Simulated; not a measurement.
**C32H: nudged elastic band (part 5 of 5)**

C32H (defect cell, 33 atoms in the cell); DFT PBE+D3(BJ), scalar-relativistic, plane waves, PAW, spin-polarised; cutoff 420 eV, 2×2×2 k-mesh, Gaussian smearing of 0.02 eV, collinear spins. The structure derives from a Materials Project entry. It belongs to a series of runs on one base structure; here: climbing-image band for the jump of H by 1.52 A.

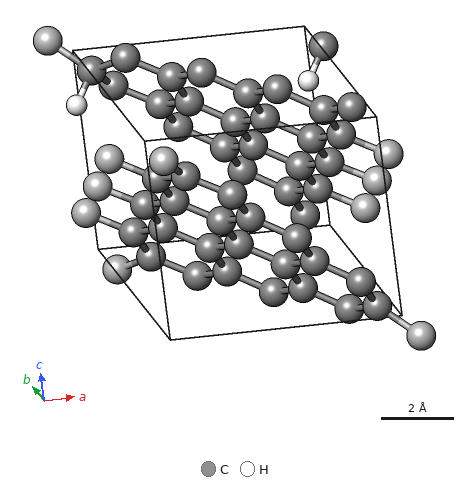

**Figure 1.** The starting structure (ball-and-stick view of the cell of the calculation, seen at an oblique angle; neighbours outside the cell are drawn fainter).

The last band as extended XYZ, continued:
```
33
Lattice="5.6710 0.0000 -3.4027 -2.8677 -4.9298 -3.3595 -2.8677 4.9298 -3.3595" Properties=species:S:1:pos:R:3:forces:R:3 image=6 energy=-8049.18134
C     0.6896    2.4639   -3.3640   -0.0074   0.0055  -0.0035
C    -0.0418   -1.2414   -6.7458   -0.0072  -0.0025  -0.0038
C     2.0891    0.0001   -7.0804    0.0044   0.0025  -0.0093
C     0.6910    0.0002   -3.3394    0.0079  -0.0019   0.0000
C    -1.4396    1.2262   -3.3619    0.0070   0.0071   0.0005
C     2.8220    1.2302   -3.3519    0.0117  -0.0019   0.0047
C     2.0814   -2.4678   -6.7557    0.0043   0.0026   0.0044
C     0.6895   -2.4637   -3.3637   -0.0061  -0.0027  -0.0051
C    -1.4395   -1.2259   -3.3618    0.0065  -0.0086   0.0026
C     2.8219   -1.2298   -3.3521    0.0117  -0.0015   0.0059
C     4.9573    0.0002   -3.3851   -0.0075   0.0005  -0.0088
C    -2.1719    0.0001   -6.7810   -0.0112   0.0011   0.0015
C    -1.4493   -3.6914   -3.4089    0.0011  -0.0020   0.0022
C    -0.0419    1.2418   -6.7462   -0.0063   0.0022  -0.0023
C     2.0814    2.4681   -6.7562    0.0025  -0.0040   0.0041
C    -1.4492    3.6916   -3.4091   -0.0007   0.0014   0.0003
C    -0.7572   -2.4701   -6.7145   -0.0020   0.0033   0.0021
C     1.3619   -1.2619   -6.7822   -0.0024   0.0097   0.0014
C    -2.1239    0.0001   -3.3871   -0.0048   0.0043  -0.0017
C     2.1115    0.0002   -3.3508    0.0013   0.0001  -0.0011
C    -0.0177    1.2314   -3.3425    0.0046   0.0019   0.0033
C     1.3751   -3.7015   -6.7251   -0.0008   0.0060   0.0055
C    -2.1570   -2.4659   -3.3863   -0.0010  -0.0010  -0.0065
C    -0.7573    2.4705   -6.7146    0.0008  -0.0050   0.0019
C    -0.0177   -1.2312   -3.3423    0.0034  -0.0002   0.0036
C     1.3751    3.7019   -6.7253   -0.0001  -0.0074   0.0050
C    -5.0294    0.0002   -6.7585    0.0007  -0.0014  -0.0040
C    -0.7568    0.0001   -6.7705    0.0042   0.0010   0.0075
C    -2.8883    1.2364   -6.7700   -0.0016  -0.0032  -0.0032
C     1.3618    1.2622   -6.7827    0.0031  -0.0112   0.0022
C    -2.1571    2.4662   -3.3868   -0.0017   0.0014  -0.0037
C    -2.8882   -1.2362   -6.7705   -0.0032   0.0035  -0.0004
H     2.0885   -0.0002   -8.1995   -0.0112   0.0003  -0.0054
```

Summary:

- outcome: converged
- highest image above the start: 1.002 eV
- highest image above the end: 1.002 eV
- electrons treated: 129
- wall time: 4 min (CPU time 11 min)
- peak memory: 2.3 GiB

Remarks:

The program warns: starting moments were lost or changed. The order of the saddle point was not checked.
